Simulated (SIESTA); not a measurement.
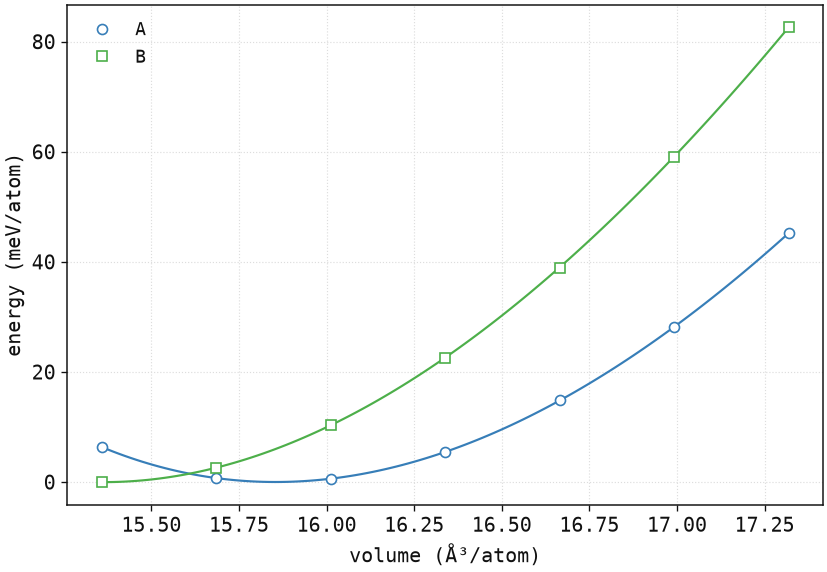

The picture above shows the energy against volume, with one curve for each functional, for TiAl (space group P4/mmm). The labels are replaced by letters. In alphabetical order the cases are: LDA; PBEsol.

How it was computed, with SIESTA 5.4.2: DFT in numerical atomic orbitals with pseudopotentials, no spin polarisation; energies at scaled volumes of the given cell, shape and fractions fixed, counted from the fit's minimum, third-order Birch-Murnaghan fit. All runs: no spin polarisation.

```
       setting                                                                     value
        k mesh                                                                     9×9×7
   occupations                                                               Fermi–Dirac
smearing width                                                                   0.05 eV
    potentials  PseudoDojo 0.4 standard, converted to PSML, two zetas on semicore shells
```

Question: Which letter stands for which functional?

Answer: A: PBEsol; B: LDA.

Limits of the calculation: the fit and the printed pressures may not fully agree, or the minimum may lie near the end of the range (LDA); mulliken charges of long orbitals; the atomic fractions, and in a volume scan the shape, are frozen while scaling, which makes layered, chain and framework solids too stiff.

Wall times with 2 atoms in the input: LDA single point (7 runs), 79 to 91 s each; PBEsol single point (7 runs), 94 s to 1.8 min each; LDA equation of state, 9.9 min; PBEsol equation of state, 12 min. They ran on one thread of Arm Neoverse V2 or Intel Xeon 6975P-C (Granite Rapids). This isn't a like-for-like benchmark. The hosts were shared with other jobs.
